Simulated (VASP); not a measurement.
# SiO₂: 7 runs along one coordinate

System: SiO₂ (P4₂/mnm, 6 atoms in the cell).
Method: Kohn-Sham DFT of a periodic cell, PBEsol, VASP PAW PBE potentials, recommended, no spin polarisation (VASP 6.6.1).

The 7 runs differ only in the geometry, by an even scaling of the cell at fixed fractional positions. The structure derives from a Materials Project entry.

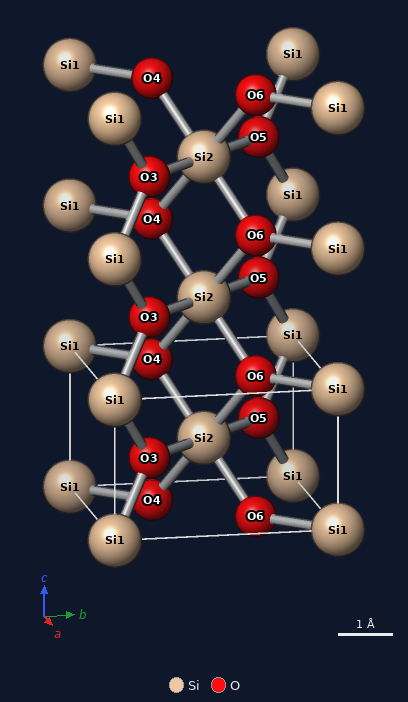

Figure 1. The structure of run 4 (ball-and-stick view of the cell of the calculation, repeated 1 × 1 × 3, seen slightly off an axis; atoms are numbered from 1 in the order of the input).

## INCAR of run 4
```
SYSTEM = SiO2
PREC = Accurate
ENCUT = 520
EDIFF = 1E-7
ISMEAR = -1
SIGMA = 0.05
LREAL = .False.
LASPH = .True.
NELM = 100
ALGO = Normal
ISIF = 2
LWAVE = .False.
LCHARG = .False.
GGA = PS
NBANDS = 25
KPAR = 2
```

## KPOINTS of run 4
```
regular mesh
0
Gamma
  6 6 10
  0 0 0
```

## POSCAR of run 4
```
SiO2
1.0
    4.2331690000      0.0000000000      0.0000000000
    0.0000000000      4.2331690000      0.0000000000
    0.0000000000      0.0000000000      2.6934950000
Si O
2 4
Direct
    0.0000000000      0.0000000000      0.0000000000
    0.5000000000      0.5000000000      0.5000000000
    0.8068390000      0.1931610000      0.5000000000
    0.3068390000      0.3068390000      0.0000000000
    0.1931610000      0.8068390000      0.5000000000
    0.6931610000      0.6931610000      0.0000000000
```

Command:
```bash
cat potpaw_PBE.64/Si/POTCAR potpaw_PBE.64/O/POTCAR > POTCAR
mpirun -np 2 vasp_std > vasp.out
```

Run 5 differs from it as follows:
```diff
-    4.2331690000      0.0000000000      0.0000000000
-    0.0000000000      4.2331690000      0.0000000000
-    0.0000000000      0.0000000000      2.6934950000
+    4.2612040488      0.0000000000      0.0000000000
+    0.0000000000      4.2612040488      0.0000000000
+    0.0000000000      0.0000000000      2.7113332351
```

## Results, with one run withheld

| run | volume per atom (Å³) | free energy per atom, from the lowest run given (meV) | pressure (GPa) | gap on the mesh (eV) |
| --- | --- | --- | --- | --- |
| 1 | 7.562 | 14.95 | 14.56 | 6.09 |
| 2 | 7.723 | 3.85 | 6.96 | 5.71 |
| 3 | 7.884 | 0.00 | 0.12 | 5.34 |
| 4 | 8.044 | 2.68 | −6.04 | 4.99 |
| 5 | 8.205 | ? | ? | ? |
| 6 | 8.366 | 25.05 | −16.53 | 4.33 |
| 7 | 8.527 | 43.62 | −20.99 | 4.02 |

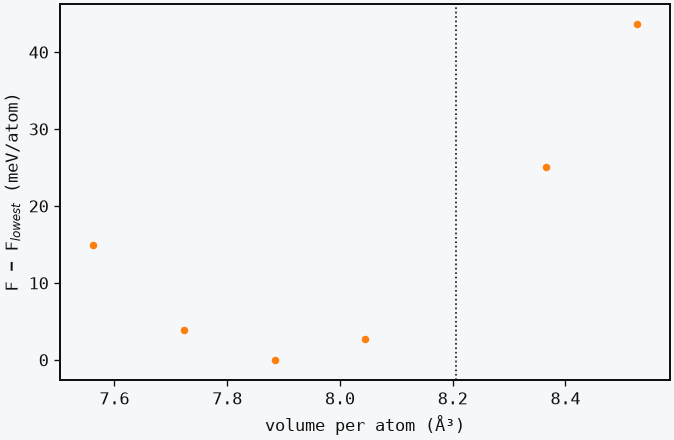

Figure 2. Free energy per atom of the runs given; the dotted line marks run 5.

What should run 5 give?

A cubic polynomial in V^(−2/3) (the Birch–Murnaghan form), fitted to the 6 runs given, misses them by at most 0.01 meV per atom. With x = V^(−2/3) − 0.24988 Å⁻², it reads F = 1.4892 − 1282.7 x + 2.7472e+05 x² + 1.4093e+05 x³ (meV per atom). At run 5 it gives 11.22 meV per atom, and the run itself gives 11.22. The slope of the fit gives a pressure −dF/dV of −11.22 GPa there, and the run prints −11.57 GPa. The two needn't agree exactly: the fit is approximate, and the printed stress carries an error of its own. The fit has its minimum at 7.895 Å³ per atom, where V d²F/dV² gives 316 GPa. Cell shape and fractional positions are held, so this is the stiffness under even scaling; the relaxed bulk modulus wasn't computed. The gap on the mesh goes, without turning, from 6.09 eV in run 1 to 4.02 eV in run 7; run 5 has 4.65 eV. These are gaps of this functional on this mesh, which can miss the band edges; they aren't the measured gap.

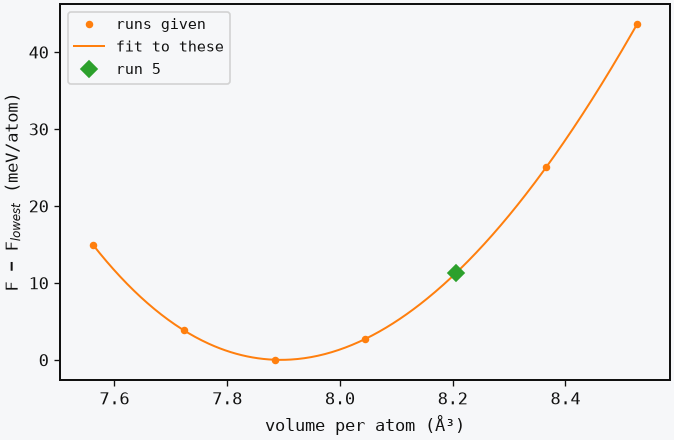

Figure 3. The fit and the withheld run.

## OSZICAR and lines of OUTCAR (run 5)
```
N       E                     dE             d eps       ncg     rms          rms(c)
DAV:   1     0.130497400750E+03    0.13050E+03   -0.17471E+04  3024   0.122E+03
DAV:   2    -0.459425165270E+02   -0.17644E+03   -0.16734E+03  3781   0.272E+02
DAV:   3    -0.529781860690E+02   -0.70357E+01   -0.69984E+01  4033   0.522E+01
DAV:   4    -0.530253335696E+02   -0.47148E-01   -0.47131E-01  3506   0.496E+00
DAV:   5    -0.530257261353E+02   -0.39257E-03   -0.39250E-03  4038   0.426E-01    0.161E+01
DAV:   6    -0.489313570936E+02    0.40944E+01   -0.11470E+01  3799   0.224E+01    0.757E+00
DAV:   7    -0.489271148276E+02    0.42423E-02   -0.61507E-01  3759   0.445E+00    0.285E+00
DAV:   8    -0.489163935556E+02    0.10721E-01   -0.24705E-02  3825   0.135E+00    0.976E-01
DAV:   9    -0.489162894390E+02    0.10412E-03   -0.56398E-03  3824   0.631E-01    0.252E-01
DAV:  10    -0.489163943402E+02   -0.10490E-03   -0.43051E-04  3783   0.147E-01    0.474E-02
DAV:  11    -0.489163749020E+02    0.19438E-04   -0.64666E-05  3867   0.577E-02    0.132E-02
DAV:  12    -0.489163749330E+02   -0.30985E-07   -0.48193E-06  3672   0.153E-02    0.284E-03
DAV:  13    -0.489163750111E+02   -0.78164E-07   -0.24771E-07  3482   0.359E-03
   1 F= -.48916375E+02 E0= -.48916375E+02  d E =-.169952E-10
[... from OUTCAR:]
  free energy    TOTEN  =       -48.91637501 eV
  energy without entropy =      -48.91637501  energy(sigma->0) =      -48.91637501
 E-fermi :   8.4023     XC(G=0): -12.2389     alpha+bet :-15.8276
  free  energy   TOTEN  =       -48.9163750111 eV
  energy  without entropy=      -48.9163750111  energy(sigma->0) =      -48.91637501
```

Wall times with 6 atoms in the input: PBEsol equation of state (6 runs), 38 to 50 s each; PBEsol single point, 45 s. They ran on 2 MPI ranks of AMD EPYC 7R43 (Zen 3). This isn't a like-for-like benchmark. The hosts were shared, so the times are rough.
